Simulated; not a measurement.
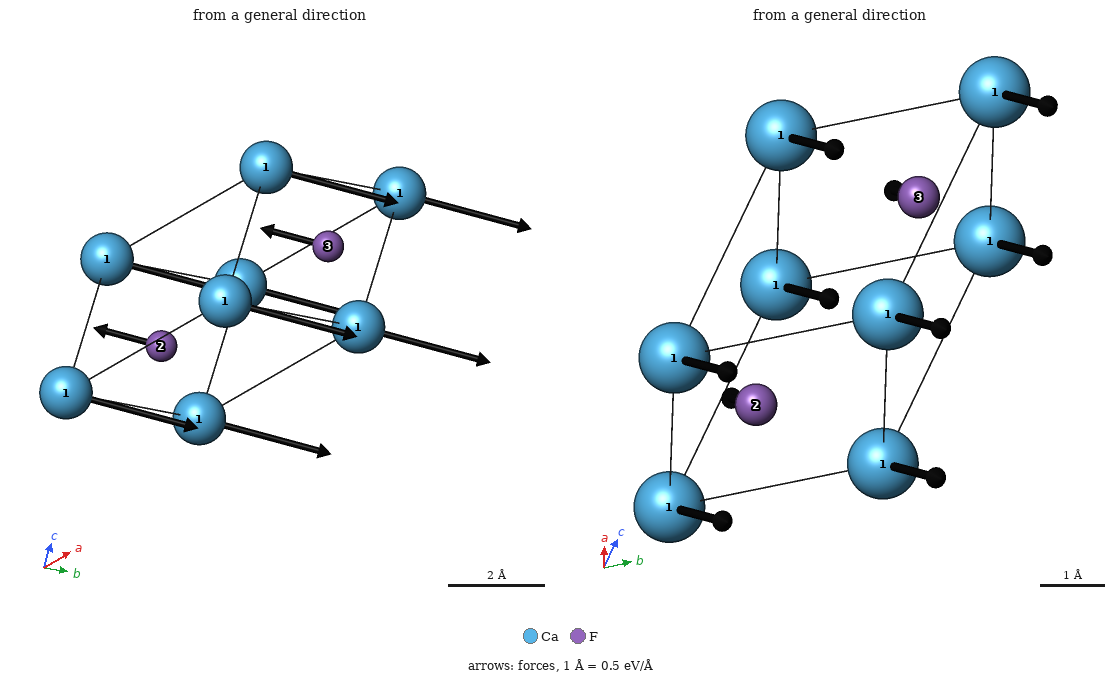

Figure: spheres-only view from two general directions. One simulation cell is outlined, and atoms on its boundary appear in each equivalent place. The arrows are the computed forces on the atoms.

System: CaF2. The calculation used DFT PBE, scalar-relativistic, plane waves, PAW, with a 420 eV plane-wave basis, k-grid 8×8×8, Gaussian smearing of 0.05 eV, no spin polarisation.

### Are the forces small enough to call this converged?

No. The atoms still feel forces of up to about 1.2 eV/Å, far above a usual threshold of 0.01 to 0.03 eV/Å.

### Which atom has the biggest force on it?

Ca1, about 1.2 eV/Å.

### Mean force by element?

Mean magnitudes: about Ca 1.2 eV/Å, F 0.59 eV/Å.

The cell started as a structure as deposited in the Crystallography Open Database. The cell was then strained or its atoms displaced on purpose. The program was used for an electronic-structure calculation on it.

The PBE single point behind this (3 atoms in its input) took 4.8 s (wall time) on one thread of Arm Neoverse V1, with a peak memory of 0.32 GiB. The host was shared, so the time is rough. The program was a development build.
